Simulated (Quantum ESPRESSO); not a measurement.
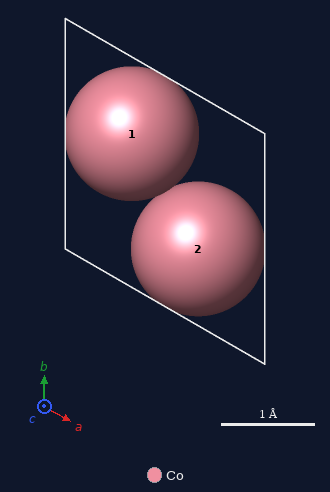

Fig. 1: The input geometry (spheres-only view of the cell of the calculation, along the c axis; atoms are numbered from 1 in the order of the input). An atom can appear more than once, as a periodic image.

Run report: Co, relaxation of cell and atoms (part 1 of 2)

Co (2 atoms in the cell), computed with Kohn-Sham DFT of a periodic cell, PBEsol, PseudoDojo 0.4 SR PBEsol stringent, spin-polarised (Quantum ESPRESSO 7.5).

The structure derives from a Materials Project entry.

### Input
```
&CONTROL
  calculation = 'vc-relax'
  prefix = 'pwscf'
  outdir = './tmp'
  pseudo_dir = './pseudo'
  tprnfor = .true.
  tstress = .true.
  disk_io = 'low'
  nstep = 40
  forc_conv_thr = 0.0004
  etot_conv_thr = 1d-05
/
&SYSTEM
  ibrav = 0
  nat = 2
  ntyp = 1
  ecutwfc = 104
  nbnd = 28
  occupations = 'smearing'
  smearing = 'fd'
  degauss = 0.00367493
  nspin = 2
  starting_magnetization(1) = 0.1176
/
&ELECTRONS
  conv_thr = 4d-10
  electron_maxstep = 120
  mixing_beta = 0.3
/
&IONS
  ion_dynamics = 'bfgs'
/
&CELL
  cell_dynamics = 'bfgs'
  press = 0
  press_conv_thr = 0.3
/
ATOMIC_SPECIES
Co    58.9332 Co.upf
CELL_PARAMETERS angstrom
   2.4873648738    0.0000000000    0.0000000000
  -1.2436824369    2.1541211692    0.0000000000
   0.0000000000    0.0000000000    4.0632895034
ATOMIC_POSITIONS crystal
Co     0.3333333333    0.6666666667    0.7401390000
Co     0.6666666667    0.3333333333    0.2598610000
K_POINTS automatic
10 10 6 0 0 0
```

Hardware: 2 threads of Arm Neoverse V1, 24 GiB of memory available, shared host.

Run as:
```bash
OMP_NUM_THREADS=1 mpirun -n 2 pw.x -nk 2 -in pw.in > pw.out
```

### The program's output
```
This program is part of the open-source Quantum ESPRESSO suite
     for quantum simulation of materials; please cite
         "P. Giannozzi et al., J. Phys.:Condens. Matter 21 395502 (2009);
         "P. Giannozzi et al., J. Phys.:Condens. Matter 29 465901 (2017);
         "P. Giannozzi et al., J. Chem. Phys. 152 154105 (2020);
          URL
     in publications or presentations arising from this work. More details at

     Message from routine setup:
     using ibrav=0 with symmetry is DISCOURAGED, use correct ibrav instead

     K-points division:     npool     =       2
     Subspace diagonalization in iterative solution of the eigenvalue problem:
     a serial algorithm will be used

     G-vector sticks info
     --------------------
     sticks:   dense  smooth     PW     G-vecs:    dense   smooth      PW
     Sum         637     637    187                21085    21085    3405

     Using Slab Decomposition

     bravais-lattice index     =            0
     lattice parameter (alat)  =       4.7004  a.u.
     unit-cell volume          =     146.9210 (a.u.)^3
     number of atoms/cell      =            2
     number of atomic types    =            1
     number of electrons       =        34.00
     number of Kohn-Sham states=           28
     kinetic-energy cutoff     =     104.0000  Ry
     charge density cutoff     =     416.0000  Ry
     scf convergence threshold =      4.0E-10
     mixing beta               =       0.3000
     number of iterations used =            8  plain     mixing
     energy convergence thresh.=      1.0E-05
     force convergence thresh. =      4.0E-04
     press convergence thresh. =      3.0E-01
     Exchange-correlation= PBESOL
                           (   1   4  10   8   0   0   0)
     nstep                     =           40

     celldm(1)=   4.700438  celldm(2)=   0.000000  celldm(3)=   0.000000
     celldm(4)=   0.000000  celldm(5)=   0.000000  celldm(6)=   0.000000

     crystal axes: (cart. coord. in units of alat)
               a(1) = (   1.000000   0.000000   0.000000 )
               a(2) = (  -0.500000   0.866025   0.000000 )
               a(3) = (   0.000000   0.000000   1.633572 )

     reciprocal axes: (cart. coord. in units 2 pi/alat)
               b(1) = (  1.000000  0.577350 -0.000000 )
               b(2) = (  0.000000  1.154701  0.000000 )
               b(3) = (  0.000000 -0.000000  0.612155 )

     PseudoPot. # 1 for Co read from file:
     Co.upf
     Pseudo is Norm-conserving + core correction, Zval = 17.0
     Generated using ONCVPSP code by D. R. Hamann
     Using radial grid of 1388 points,  6 beta functions with:
                l(1) =   0
                l(2) =   0
                l(3) =   1
                l(4) =   1
                l(5) =   2
                l(6) =   2

     atomic species   valence    mass     pseudopotential
     Co               17.00    58.93320     Co( 1.00)

     Starting magnetic structure
     atomic species   magnetization
     Co              0.118

     12 Sym. Ops., with inversion, found

   Cartesian axes

     site n.     atom                  positions (alat units)
         1        Co     tau(   1) = (  -0.0000000   0.5773503   1.2090703  )
         2        Co     tau(   2) = (   0.5000000   0.2886751   0.4245016  )

     number of k points=    72  Fermi-Dirac smearing, width (Ry)=  0.0037
                       cart. coord. in units 2pi/alat
        k(    1) = (   0.0000000   0.0000000   0.0000000), wk =   0.0016667
        k(    2) = (   0.0000000   0.0000000   0.1020259), wk =   0.0033333
        k(    3) = (   0.0000000   0.0000000   0.2040518), wk =   0.0033333
        k(    4) = (   0.0000000   0.0000000  -0.3060777), wk =   0.0016667
        k(    5) = (   0.0000000   0.1154701   0.0000000), wk =   0.0100000
        k(    6) = (   0.0000000   0.1154701   0.1020259), wk =   0.0100000
        k(    7) = (   0.0000000   0.1154701   0.2040518), wk =   0.0100000
        k(    8) = (   0.0000000   0.1154701  -0.3060777), wk =   0.0100000
        k(    9) = (   0.0000000   0.2309401   0.0000000), wk =   0.0100000
        k(   10) = (   0.0000000   0.2309401   0.1020259), wk =   0.0100000
        k(   11) = (   0.0000000   0.2309401   0.2040518), wk =   0.0100000
        k(   12) = (   0.0000000   0.2309401  -0.3060777), wk =   0.0100000
        k(   13) = (   0.0000000   0.3464102   0.0000000), wk =   0.0100000
        k(   14) = (   0.0000000   0.3464102   0.1020259), wk =   0.0100000
        k(   15) = (   0.0000000   0.3464102   0.2040518), wk =   0.0100000
        k(   16) = (   0.0000000   0.3464102  -0.3060777), wk =   0.0100000
        k(   17) = (   0.0000000   0.4618802   0.0000000), wk =   0.0100000
        k(   18) = (   0.0000000   0.4618802   0.1020259), wk =   0.0100000
        k(   19) = (   0.0000000   0.4618802   0.2040518), wk =   0.0100000
        k(   20) = (   0.0000000   0.4618802  -0.3060777), wk =   0.0100000
        k(   21) = (   0.0000000  -0.5773503   0.0000000), wk =   0.0050000
        k(   22) = (   0.0000000  -0.5773503   0.1020259), wk =   0.0100000
        k(   23) = (   0.0000000  -0.5773503   0.2040518), wk =   0.0100000
        k(   24) = (   0.0000000  -0.5773503  -0.3060777), wk =   0.0050000
        k(   25) = (   0.1000000   0.1732051   0.0000000), wk =   0.0100000
        k(   26) = (   0.1000000   0.1732051   0.1020259), wk =   0.0200000
        k(   27) = (   0.1000000   0.1732051   0.2040518), wk =   0.0200000
        k(   28) = (   0.1000000   0.1732051  -0.3060777), wk =   0.0100000
        k(   29) = (   0.1000000   0.2886751   0.0000000), wk =   0.0200000
        k(   30) = (   0.1000000   0.2886751   0.1020259), wk =   0.0200000
        k(   31) = (   0.1000000   0.2886751   0.2040518), wk =   0.0200000
        k(   32) = (   0.1000000   0.2886751  -0.3060777), wk =   0.0200000
        k(   33) = (   0.1000000   0.4041452   0.0000000), wk =   0.0200000
        k(   34) = (   0.1000000   0.4041452   0.1020259), wk =   0.0200000
        k(   35) = (   0.1000000   0.4041452   0.2040518), wk =   0.0200000
        k(   36) = (   0.1000000   0.4041452  -0.3060777), wk =   0.0200000
        k(   37) = (   0.1000000   0.5196152   0.0000000), wk =   0.0200000
        k(   38) = (   0.1000000   0.5196152   0.1020259), wk =   0.0200000
        k(   39) = (   0.1000000   0.5196152   0.2040518), wk =   0.0200000
        k(   40) = (   0.1000000   0.5196152  -0.3060777), wk =   0.0200000
        k(   41) = (   0.2000000   0.3464102   0.0000000), wk =   0.0100000
        k(   42) = (   0.2000000   0.3464102   0.1020259), wk =   0.0200000
        k(   43) = (   0.2000000   0.3464102   0.2040518), wk =   0.0200000
        k(   44) = (   0.2000000   0.3464102  -0.3060777), wk =   0.0100000
        k(   45) = (   0.2000000   0.4618802   0.0000000), wk =   0.0200000
        k(   46) = (   0.2000000   0.4618802   0.1020259), wk =   0.0200000
        k(   47) = (   0.2000000   0.4618802   0.2040518), wk =   0.0200000
        k(   48) = (   0.2000000   0.4618802  -0.3060777), wk =   0.0200000
        k(   49) = (   0.2000000   0.5773503   0.0000000), wk =   0.0100000
        k(   50) = (   0.2000000   0.5773503   0.1020259), wk =   0.0200000
        k(   51) = (   0.2000000   0.5773503   0.2040518), wk =   0.0200000
        k(   52) = (   0.2000000   0.5773503  -0.3060777), wk =   0.0100000
        k(   53) = (   0.3000000   0.5196152   0.0000000), wk =   0.0100000
        k(   54) = (   0.3000000   0.5196152   0.1020259), wk =   0.0200000
        k(   55) = (   0.3000000   0.5196152   0.2040518), wk =   0.0200000
        k(   56) = (   0.3000000   0.5196152  -0.3060777), wk =   0.0100000
        k(   57) = (   0.0000000   0.1154701  -0.1020259), wk =   0.0100000
        k(   58) = (   0.0000000   0.1154701  -0.2040518), wk =   0.0100000
        k(   59) = (   0.0000000   0.2309401  -0.1020259), wk =   0.0100000
        k(   60) = (   0.0000000   0.2309401  -0.2040518), wk =   0.0100000
        k(   61) = (   0.0000000   0.3464102  -0.1020259), wk =   0.0100000
        k(   62) = (   0.0000000   0.3464102  -0.2040518), wk =   0.0100000
        k(   63) = (   0.0000000   0.4618802  -0.1020259), wk =   0.0100000
        k(   64) = (   0.0000000   0.4618802  -0.2040518), wk =   0.0100000
        k(   65) = (  -0.1000000   0.2886751  -0.1020259), wk =   0.0200000
        k(   66) = (  -0.1000000   0.2886751  -0.2040518), wk =   0.0200000
        k(   67) = (  -0.1000000   0.4041452  -0.1020259), wk =   0.0200000
        k(   68) = (  -0.1000000   0.4041452  -0.2040518), wk =   0.0200000
        k(   69) = (  -0.1000000   0.5196152  -0.1020259), wk =   0.0200000
        k(   70) = (  -0.1000000   0.5196152  -0.2040518), wk =   0.0200000
        k(   71) = (  -0.2000000   0.4618802  -0.1020259), wk =   0.0200000
        k(   72) = (  -0.2000000   0.4618802  -0.2040518), wk =   0.0200000

     Dense  grid:    21085 G-vectors     FFT dimensions: (  32,  32,  50)

     Generating pointlists ...
     new r_m :   0.4018 (alat units)  1.8887 (a.u.) for type    1

     Initial potential from superposition of free atoms

     starting charge      33.9995, renormalised to      34.0000
     Starting wfcs are   20 randomized atomic wfcs +    8 random wfcs

     Self-consistent Calculation

     iteration #  1     ecut=   104.00 Ry     beta= 0.30
     Davidson diagonalization with overlap
     ethr =  1.00E-02,  avg # of iterations =  4.4

     Threshold (ethr) on eigenvalues was too large:
     Diagonalizing with lowered threshold

     Davidson diagonalization with overlap
     ethr =  1.08E-04,  avg # of iterations =  2.1

     total energy              =    -615.23130519 Ry
     estimated scf accuracy    <       0.03775219 Ry

     total magnetization       =     3.32 Bohr mag/cell
     absolute magnetization    =     3.39 Bohr mag/cell

     iteration #  2     ecut=   104.00 Ry     beta= 0.30
     Davidson diagonalization with overlap
     ethr =  1.11E-04,  avg # of iterations =  1.1

     total energy              =    -615.23816808 Ry
     estimated scf accuracy    <       0.00929657 Ry

     total magnetization       =     3.31 Bohr mag/cell
     absolute magnetization    =     3.42 Bohr mag/cell

     iteration #  3     ecut=   104.00 Ry     beta= 0.30
     Davidson diagonalization with overlap
     ethr =  2.73E-05,  avg # of iterations =  1.1

     total energy              =    -615.24123134 Ry
     estimated scf accuracy    <       0.00399127 Ry

     total magnetization       =     3.30 Bohr mag/cell
     absolute magnetization    =     3.46 Bohr mag/cell

     iteration #  4     ecut=   104.00 Ry     beta= 0.30
     Davidson diagonalization with overlap
     ethr =  1.17E-05,  avg # of iterations =  1.2

     total energy              =    -615.24192185 Ry
     estimated scf accuracy    <       0.00020468 Ry

     total magnetization       =     3.30 Bohr mag/cell
     absolute magnetization    =     3.53 Bohr mag/cell

     iteration #  5     ecut=   104.00 Ry     beta= 0.30
     Davidson diagonalization with overlap
     ethr =  6.02E-07,  avg # of iterations =  1.8

     total energy              =    -615.24203853 Ry
     estimated scf accuracy    <       0.00006978 Ry

     total magnetization       =     3.30 Bohr mag/cell
     absolute magnetization    =     3.56 Bohr mag/cell

     iteration #  6     ecut=   104.00 Ry     beta= 0.30
     Davidson diagonalization with overlap
     ethr =  2.05E-07,  avg # of iterations =  2.0
```

Time and hardware: the PBEsol cell relaxation behind this (2 atoms in its input) took 8 min on 2 MPI ranks of Arm Neoverse V1. The machine was shared with other jobs, which can slow a run.
